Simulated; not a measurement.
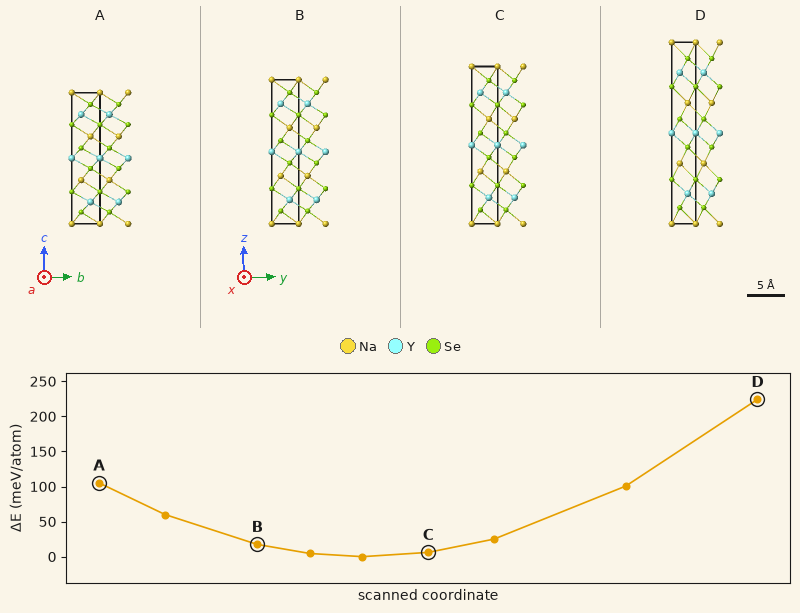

Frames of a one-coordinate scan of crystalline NaYSe2 (R-3m). x, y and z are the Cartesian axes of the input. A ball-and-stick model of the conventional cell (3 times the calculation's cell), repeated 2 × 2 × 1 with one cell outlined, seen along the a axis. Lengths and directions refer to the drawn axes.

Level of theory: DFT PBE, scalar-relativistic, plane waves, PAW. Set-up: plane-wave cutoff 420 eV; k-point mesh 9 × 9 × 9; occupations gaussian; smearing width 0.05 eV; no spin polarisation. Energies (free energies at the smearing named) are counted from the cell as listed in its source, which wasn't relaxed.

### What is being scanned?

The ratio of the cell's length along z to its lengths across, counted as 1 for the reference, is changed at fixed volume (a c/a path), with the atoms kept at their fractional coordinates. In the frames the relative ratio is 0.80 (A), 0.92 (B), 1.05 (C), 1.30 (D). The lowest computed point lies at the relative ratio 1.00 (0.0 meV/atom). The end points stand at 105.0 meV/atom (0.80) and 224.1 meV/atom (1.30). The unrelaxed reference is under a pressure of 0.8 GPa. The distortion keeps the space group R-3m. At the relative ratio 1.30 the cell of the drawing goes a 4.124 → 3.778 Å, b 4.124 → 3.778 Å, c 20.766 → 24.736 Å.

Cost: 9 of the runs behind this (PBE single point; inputs of 4 atoms) needed 4 to 4.5 s of wall time each (median 4.2 s), on one thread (processor not recorded). The program was a development build.
